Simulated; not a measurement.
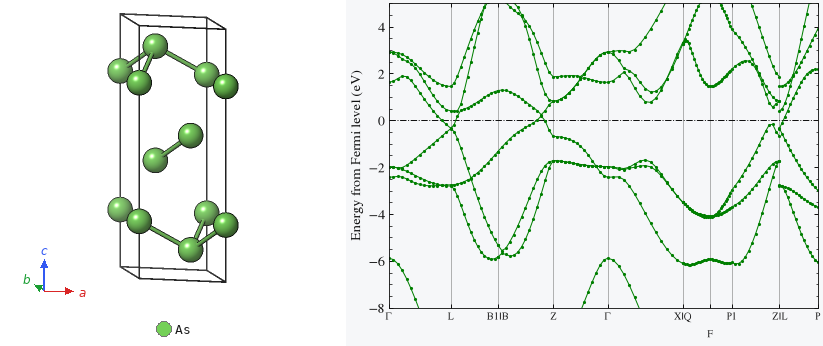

Band structure, beside the structure. Energies are counted from the Fermi level.

Calculation on As, space group R-3m (No. 166), 2 atoms in the primitive cell; a = 3.762 Å, c = 10.542 Å (hexagonal axes).

Method: LDA, built-in PAW, no spin polarisation, no spin-orbit coupling, 9×9×9 k mesh, 420 eV cutoff, Fermi-Dirac smearing of 0.05 eV.

**Does this material conduct, going by its bands?**

A metal: bands cross the Fermi level along this path.

**Which levels at Γ lie nearest to the Fermi level?**

At Γ the nearest levels lie 1.98 eV below and 1.62 eV above the Fermi level.

Spin-orbit coupling is left out, which matters for As. The PAW data sets were made with another functional. Bands are joined in order of energy, so crossings between the computed points show as kinks or gaps. In reduced coordinates of the cell that was run, L is (0.5, 0, 0), B1 is (0.5, 0.23, −0.23), B is (0.77, 0.5, 0.23), Z is (0.5, 0.5, 0.5), X is (0.365, 0, −0.365), Q is (0.635, 0.365, 0), F is (0.5, 0.5, 0), P1 is (0.635, 0.635, 0.23) and P is (0.77, 0.365, 0.365).

A run of the LDA band structure behind this (2 atoms in its input) took 7.2 s on one thread of Intel Xeon at 2.3 GHz, with a peak memory of 0.38 GiB. The command was `dft run input.yaml --threads 1 --pin off --max-ram 3584MiB --backend cpu --events-out ev --progress --plain --runs-dir out`. The host was shared with other jobs. The program was a development build.
